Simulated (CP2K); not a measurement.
**A series of single points on As**

System: As (2 atoms in the cell).
Method: Kohn-Sham DFT of a periodic cell, PBE, GTH-PBE with UZH-TZVP basis, no spin polarisation (CP2K 2026.2).

The 6 runs differ only in the geometry, by an even scaling of the cell at fixed fractional positions. The structure derives from an entry of the Crystallography Open Database.

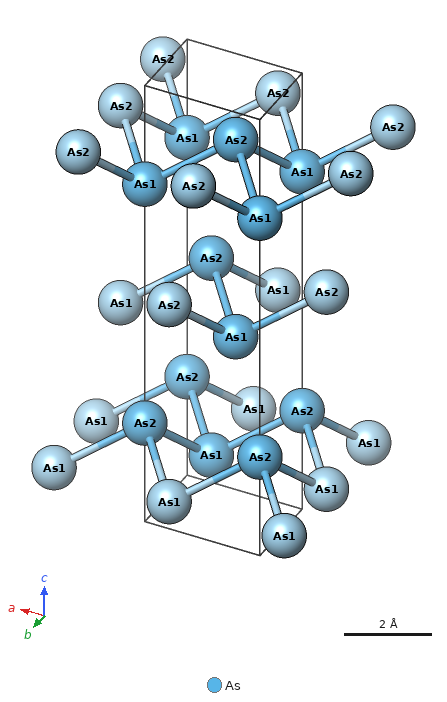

Figure 1. The structure of run 4 (ball-and-stick view of the cell 3 times as large as that of the calculation, set on its symmetry axes, seen at an oblique angle; neighbours outside the cell are drawn fainter; atoms are numbered from 1 in the order of the input).

### Input of run 4
```
&GLOBAL
  PROJECT as_eos
  RUN_TYPE ENERGY_FORCE
  PRINT_LEVEL LOW
&END GLOBAL
&FORCE_EVAL
  METHOD QS
  STRESS_TENSOR ANALYTICAL
  &DFT
    BASIS_SET_FILE_NAME BASIS_MOLOPT_UZH
    POTENTIAL_FILE_NAME POTENTIAL_UZH
    WFN_RESTART_FILE_NAME previous-RESTART.kp
    &MGRID
      CUTOFF 450
      REL_CUTOFF 60
      NGRIDS 4
    &END MGRID
    &QS
      METHOD GPW
      EPS_DEFAULT 1.0E-10
    &END QS
    &KPOINTS
      SCHEME MONKHORST-PACK 9 9 9
      GAMMA_CENTERED T
      SYMMETRY T
      SYMMETRY_BACKEND SPGLIB
    &END KPOINTS
    &SCF
      SCF_GUESS RESTART
      EPS_SCF 1.0E-6
      MAX_SCF 100
      ADDED_MOS 10
      CHOLESKY OFF
      EPS_EIGVAL 1.0E-7
      &DIAGONALIZATION ON
        ALGORITHM STANDARD
      &END DIAGONALIZATION
      &MIXING ON
        METHOD BROYDEN_MIXING
        ALPHA 0.4
        BETA 1.5
        NBUFFER 8
      &END MIXING
      &SMEAR ON
        METHOD FERMI_DIRAC
        ELECTRONIC_TEMPERATURE 580.23
      &END SMEAR
    &END SCF
    &XC
      &XC_FUNCTIONAL
        &GGA_X_PBE
        &END GGA_X_PBE
        &GGA_C_PBE
        &END GGA_C_PBE
      &END XC_FUNCTIONAL
    &END XC
    &PRINT
      &KPOINTS ON
      &END KPOINTS
      &MULLIKEN ON
      &END MULLIKEN
      &MO ON
        ENERGIES T
        OCCUPATION_NUMBERS T
        &EACH
          QS_SCF 0
        &END EACH
        ADD_LAST NUMERIC
      &END MO
    &END PRINT
  &END DFT
  &SUBSYS
    &CELL
      A 4.1583584132 0.0000000000 0.0000000000
      B 2.4344057979 3.3712924975 0.0000000000
      C 2.4344057979 1.2448638749 3.1330379884
      PERIODIC XYZ
    &END CELL
    &COORD
      SCALED
      As  0.2260000000 0.2260000000 0.2260000000
      As  0.7740000000 0.7740000000 0.7740000000
    &END COORD
    &KIND As
      BASIS_SET TZVP-MOLOPT-PBE-GTH-q5
      POTENTIAL GTH-PBE-q5
    &END KIND
    &PRINT
      &ATOMIC_COORDINATES ON
      &END ATOMIC_COORDINATES
      &CELL ON
      &END CELL
      &SYMMETRY ON
      &END SYMMETRY
    &END PRINT
  &END SUBSYS
  &PRINT
    &FORCES ON
    &END FORCES
    &STRESS_TENSOR ON
    &END STRESS_TENSOR
  &END PRINT
&END FORCE_EVAL
```

Command:
```bash
OMP_NUM_THREADS=1 cp2k.psmp -i as_eos.inp -o as_eos.out
```

Run 3 differs from it as follows:
```diff
-      A 4.1583584132 0.0000000000 0.0000000000
-      B 2.4344057979 3.3712924975 0.0000000000
-      C 2.4344057979 1.2448638749 3.1330379884
+      A 4.1032743324 0.0000000000 0.0000000000
+      B 2.4021582155 3.3266343585 0.0000000000
+      C 2.4021582155 1.2283736700 3.0915359098
```

### Results, with one run withheld

| run | volume per atom (Å³) | free energy per atom, from the lowest run given (meV) | pressure (GPa) |
| --- | --- | --- | --- |
| 1 | 20.239 | 75.14 | 10.41 |
| 2 | 20.669 | 50.18 | 8.21 |
| 3 | 21.100 | ? | ? |
| 4 | 21.961 | 7.02 | 2.77 |
| 5 | 22.392 | 1.61 | 1.28 |
| 6 | 22.822 | 0.00 | −0.06 |

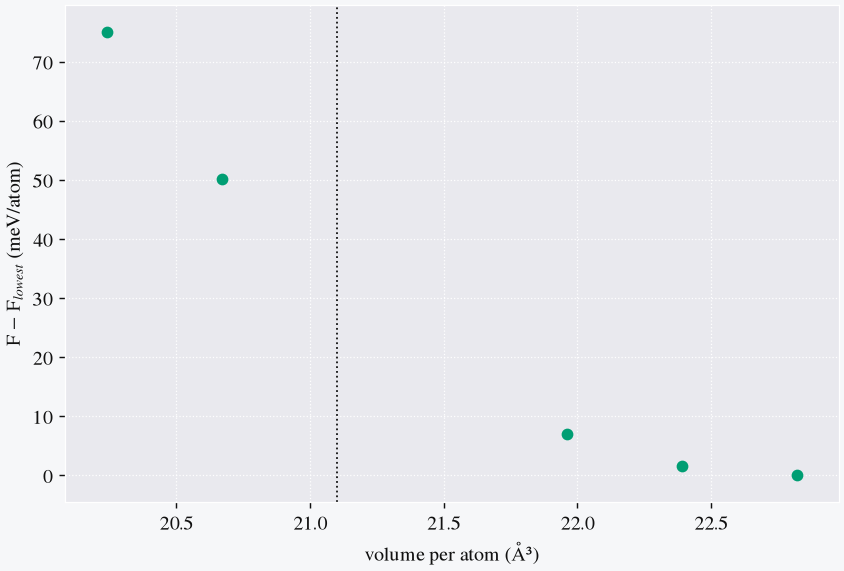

Figure 2. Free energy per atom of the runs given; the dotted line marks run 3.

Estimate the energy of run 3 from the others.

A cubic polynomial in V^(−2/3) (the Birch–Murnaghan form), fitted to the 5 runs given, misses them by under 0.01 meV per atom. With x = V^(−2/3) − 0.12902 Å⁻², it reads F = 15.33 + 6595.2 x + 7.1198e+05 x² + 6.039e+05 x³ (meV per atom). At run 3 it gives 30.83 meV per atom, and the run itself gives 30.85. The slope of the fit gives a pressure −dF/dV of 6.21 GPa there, and the run prints 6.21 GPa. The fit has its minimum at 22.802 Å³ per atom, where V d²F/dV² gives 68 GPa. Cell shape and fractional positions are held, so this is the stiffness under even scaling; the relaxed bulk modulus wasn't computed.

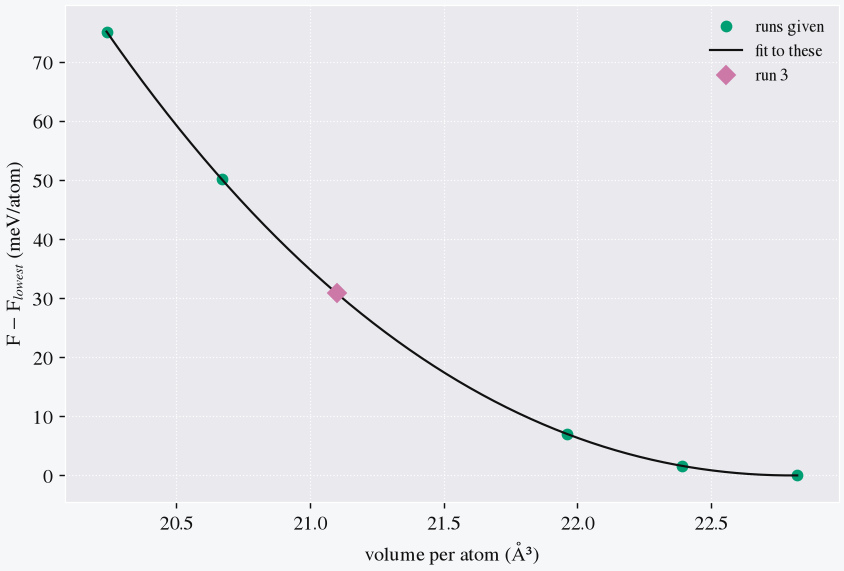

Figure 3. The fit and the withheld run.

### Some lines of the output (run 3)
```
[...]
                        Smear method:                                FERMI_DIRAC
  Step     Update method      Time    Convergence         Total energy    Change
  Fermi energy:                                                 0.23356401191336
  Total energy:                                               -12.61974153219345
  Total energy (extrapolated to T->0):                        -12.61971421332386
 MO| E(Fermi):            0.233564 a.u.          6.355600 eV
 MO| Band gap:            0.167705 a.u.          4.563475 eV
 MO| Band gap:            0.194763 a.u.          5.299781 eV
 MO| Band gap:            0.208785 a.u.          5.681323 eV
 MO| Band gap:            0.206046 a.u.          5.606809 eV
 MO| Band gap:            0.195689 a.u.          5.324980 eV
 MO| Band gap:            0.170826 a.u.          4.648411 eV
 MO| Band gap:            0.216037 a.u.          5.878658 eV
 MO| Band gap:            0.202953 a.u.          5.522629 eV
```

Run times: 6 timed runs behind this (PBE single point; inputs of 2 atoms) needed 15 to 18 s of wall time each (median 17 s), on one thread of Arm Neoverse V1. The hosts were shared with other jobs.
